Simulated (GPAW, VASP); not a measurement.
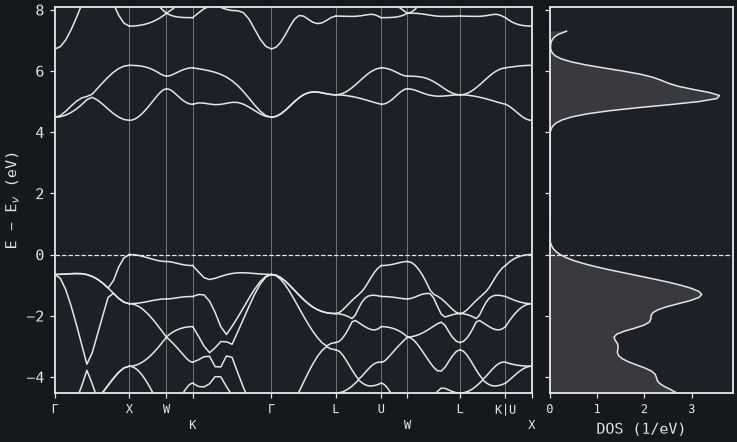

Band structure and density of states. Energies are counted from the top of the valence band. The DOS curve is built from the levels of the k mesh with Gaussians 0.55 eV wide, which also blur the band edges; ripples of that width can come from the mesh.

> Which system does the plot belong to?
A. zincblende MnAs, space group F-43m, 2 atoms in the primitive cell (cubic a = 5.662 Å); PBE
B. fluorite-type HfO2, space group Fm-3m (No. 225), 3 atoms in the primitive cell (cubic a = 5.019 Å); r2SCAN
C. CsCl-type AuAl, space group Pm-3m, 2 atoms in the cell (cubic a = 3.224 Å); PBEsol+SOC
D. zincblende GaP, space group F-43m, 2 atoms in the primitive cell (cubic a = 5.450 Å); SOGGA+SOC

B. The bands leave a gap. The gap along this path is 4.39 eV and direct: both edges lie at X. At Γ the lowest conduction band lies only 0.10 eV higher. The top valence level at X is a single band, not degenerate (spin aside). The top valence band spans 1.9 eV and the lowest conduction band 1.0 eV. A face-centred cubic lattice: the path Γ–X–W–K–Γ–L–U–W–L–K|U–X runs through the special points of its Brillouin zone.

VASP; r2SCAN, VASP PAW PBE potentials, release 64 (Hf_pv, O), no spin polarisation, no spin-orbit coupling, 8×8×8 k mesh, 520 eV cutoff, Gaussian smearing of 0.02 eV.

The PAW data sets were made with another functional. Spin-orbit coupling is left out, which matters for Hf. LDA, GGA and most meta-GGA functionals understate gaps. The usual form of HfO2 is monoclinic (baddeleyite). The cell was derived from a database entry in an earlier step, so it needn't be the measured one.

Wall times: SOGGA band structure in GPAW (2 atoms), 17 s on one thread; PBEsol band structure in GPAW (2 atoms), 47 s on one thread. They ran on various AMD EPYC, Arm Neoverse and Intel Xeon processors. The hosts were shared, so the times are rough.
